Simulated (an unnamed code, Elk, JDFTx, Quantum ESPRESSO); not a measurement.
Misses of the computed bulk modulus against measured values for 6 crystals, in order of the measured value (88 to 443 GPa). Calculated with the unnamed code, Elk, JDFTx, Quantum ESPRESSO for static lattices; spin-orbit coupling is off unless named.

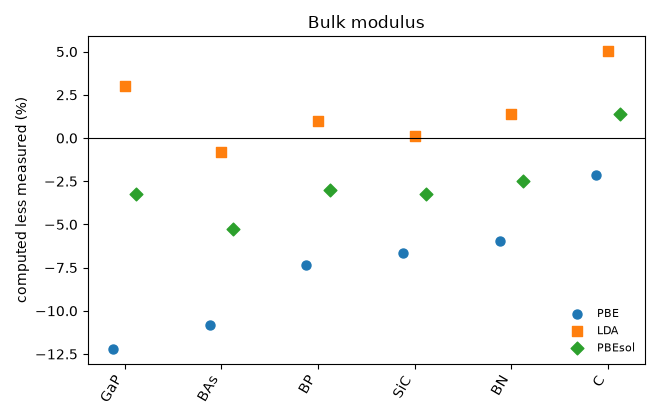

Which level lies closest to the measurements, and where is the worst miss?

Answer. LDA lies closest. Mean absolute errors: LDA 1.9, PBEsol 3.1, PBE 7.5 %; mean signed errors: PBE -7.5, LDA +1.6, PBEsol -2.6. The worst miss is PBE on GaP (-12.2). Measured values as reported or quoted in arxiv:1709.06667; arxiv:1701.05631; arxiv:1808.08201; arxiv:1911.11281, doi:10.1063/1.5116025; arxiv:1901.06272; arxiv:1208.3664.

Development build of the unnamed code. The version of Quantum ESPRESSO was 7.5.
